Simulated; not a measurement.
Consider this structure.

```yaml
crystal:
  lattice:
    - [4.32912, 0.00000, 0.00000]
    - [0.00000, 4.32912, 0.00000]
    - [0.00000, 0.00000, 4.32912]
  atoms:
    - { symbol: Mn, position: [0.13978, 0.13978, 0.13978] }
    - { symbol: Mn, position: [0.36022, 0.86022, 0.63978] }
    - { symbol: Mn, position: [0.63978, 0.36022, 0.86022] }
    - { symbol: Mn, position: [0.86022, 0.63978, 0.36022] }
    - { symbol: Si, position: [0.84649, 0.84649, 0.84649] }
    - { symbol: Si, position: [0.65351, 0.15351, 0.34649] }
    - { symbol: Si, position: [0.34649, 0.65351, 0.15351] }
    - { symbol: Si, position: [0.15351, 0.34649, 0.65351] }
```

Before looking at a picture, describe the arrangement of atoms.

The formula is MnSi. It belongs to space group P2_13 (No. 198) and has a primitive cubic lattice. The cell has 8 atoms, namely 4 Mn, 4 Si. The Mn atoms are each bonded to seven Si at 2.20 to 2.40 Å. Each Si has seven Mn at 2.20 to 2.40 Å. Some metal-metal contacts may not be counted. The bonds build a three-dimensional framework.

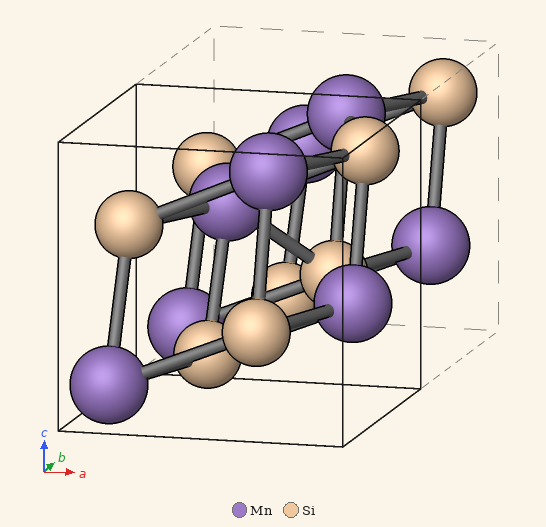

Shown here is a ball-and-stick view of the crystal, taken slightly off an axis. One conventional unit cell is drawn solid; the view covers 1×2×1 cells. Colours: manganese light purple, silicon light orange.

The structure was taken from a structure based on an entry of the Crystallography Open Database. The cell was then strained or its atoms displaced on purpose. The atoms were relaxed in a fixed cell with the program, DFT PBE, scalar-relativistic, plane waves, PAW.

At this level of theory the cell isn't at rest (compressed, at 34 GPa), so its distances can differ from those at equilibrium, the more so the softer the solid.

Time and hardware: the PBE relaxation behind this (8 atoms in its input) took 63 s (wall time) on one thread of Intel Xeon 6975P-C (Granite Rapids), with a peak memory of 0.58 GiB. Command: `dft run input.yaml --threads 1 --pin off --max-ram 2560MiB --backend cpu --events-out ev --progress --plain --runs-dir out`. The host was shared with other jobs. The program was a development build.
